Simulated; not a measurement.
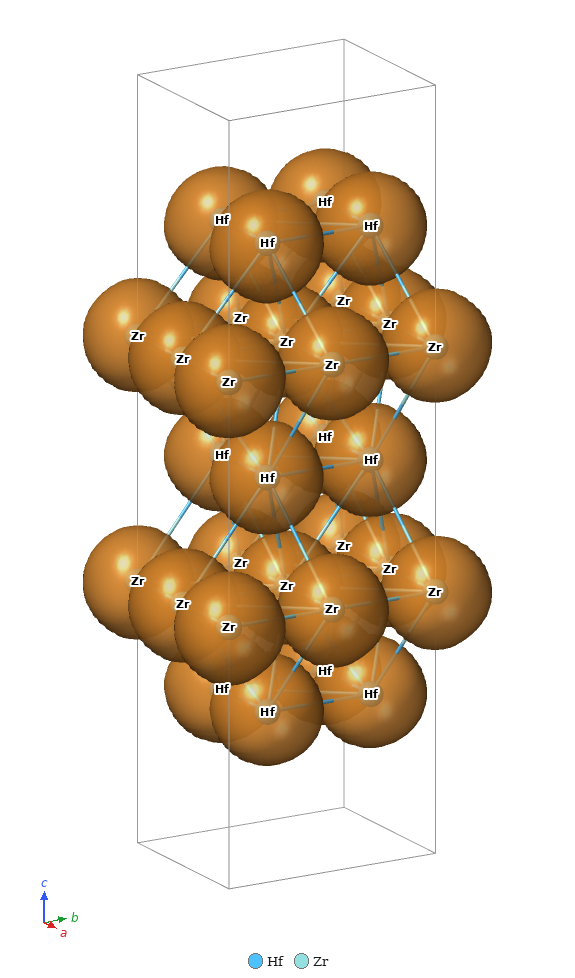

*Hf$_{3}$Zr$_{2}$ (slab). Isosurface of the valence electron density at 0.3 e/Å³ (orange), seen slightly off an axis. Sticks mark near contacts.*

Method: DFT PBE, spin-orbit coupling, plane waves, PAW.

In a PAW calculation such maps are meaningful between the atoms, not at the nuclei.

The calculation's input:

```
crystal:
  lattice:
    - [3.2188898764, 0.0, 0.0]
    - [-1.6094449382, 2.787640405, 0.0]
    - [0.0, 0.0, 25.2360758236]
  atoms:
    - { symbol: Hf, position: [0.3333333333, 0.6666666667, 0.3016352333] }
    - { symbol: Zr, position: [0.0, 0.0, 0.3963086058] }
    - { symbol: Hf, position: [0.3333333333, 0.6666666667, 0.4999999925] }
    - { symbol: Zr, position: [0.0, 0.0, 0.6036913921] }
    - { symbol: Hf, position: [0.3333333333, 0.6666666667, 0.6983647764] }
basis:
  ecutwfc: 420
kpoints:
  mp_grid: { grid: [12, 12, 1] }
  band_path:
    path:
      - [0.5, 0, 0]
      - [0, 0, 0]
      - [0.3333333333333, 0.3333333333333, 0]
      - [0.5, 0, 0]
    npoints: 12
hamiltonian:
  xc: pbe
scf:
  occupations: { method: gaussian, width: 0.1 }
  n_extra_bands: 32
output:
  forces: true
  eigenvalues: true
  populations: true
  fatbands: true
  write_density: true
  write_potential: true
  elf: true
  volumetric_format: npy
magnetization:
  noncollinear: true
  spin_orbit: true
efield:
  axis: 3
  dipole_correction: true
  ramp_width: 0.04
```

Command:

```sh
dft run input.yaml --threads 2 --pin off --max-ram 4096MiB --backend cpu --events-out ev --progress --plain --runs-dir out
```

**How is the density connected at this value?**

At this value the density breaks into separate islands; it holds about 85 % of the electrons treated as valence (semicore included). It bridges none of the near contacts. It is pinched off along the shortest Hf–Zr (3.03 Å), Hf–Hf (3.22 Å), Zr–Zr (3.22 Å) and Hf–Zr (3.21 Å) contacts. On the grid the lowest density along these lines, outside the cores, is 0.22 e/Å³ (Hf–Zr, 3.03 Å), 0.19 e/Å³ (Hf–Hf, 3.22 Å), 0.17 e/Å³ (Zr–Zr, 3.22 Å) and 0.17 e/Å³ (Hf–Zr, 3.21 Å).

Cost: the PBE single point with spin-orbit coupling behind this (5 atoms in its input) took 4.9 min of wall time on 2 threads of Intel Xeon Platinum 8259CL (Skylake/Cascade Lake), with a peak memory of 2.3 GiB. The host was shared, and the program was a development build.
